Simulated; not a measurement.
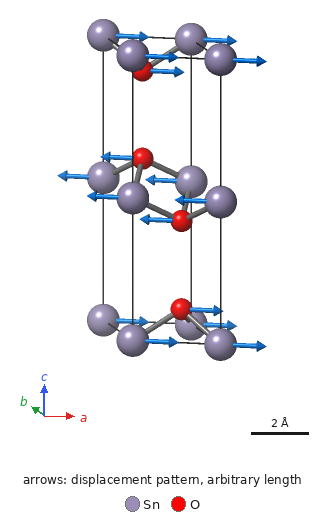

The lowest optical mode of crystalline SnO2, space group P6₃/mmc (No. 194), at the zone centre. The blue arrows are the displacements of the atoms (eigenvector over the root of the mass), of arbitrary overall length and sign. Style: ball-and-stick. Shown: the cell of the calculation, slightly off an axis.

The calculation used an electronic-structure code, DFT LDA, scalar-relativistic, plane waves, PAW. Set-up: plane-wave cutoff 420 eV; k-point mesh 12 × 12 × 4; occupations gaussian; smearing width 0.05 eV; no spin polarisation.

Frequencies are those without the non-analytic (LO–TO) term.

**Is the structure stable against all modes at this point?**

No. This is the E₂u mode (doubly degenerate; one member of the set is drawn) at 17i cm⁻¹, the lowest optical level, silent by symmetry (neither infrared- nor Raman-active). All motion is along a; whole layers move rigidly against one another; the kinetic energy is shared as Sn 79 %, O 21 %. The frequency is imaginary, so the structure is unstable against this distortion. Freezing in the drawn pattern lowers the space group from P6₃/mmc to C222₁ (No. 20).

Limits of the set-up: without a dispersion correction the spacing of layers or molecules that only dispersion holds together is unreliable.

Timing: the LDA phonon run behind this took 53 s (wall time) on 2 threads of Arm Neoverse V2, with a peak memory of 0.63 GiB. The command was `dft run input.yaml --threads 2 --pin off --max-ram 5120MiB --backend cpu --events-out ev --progress --plain --runs-dir out`. The host was shared, so the time is rough. The program was a development build.
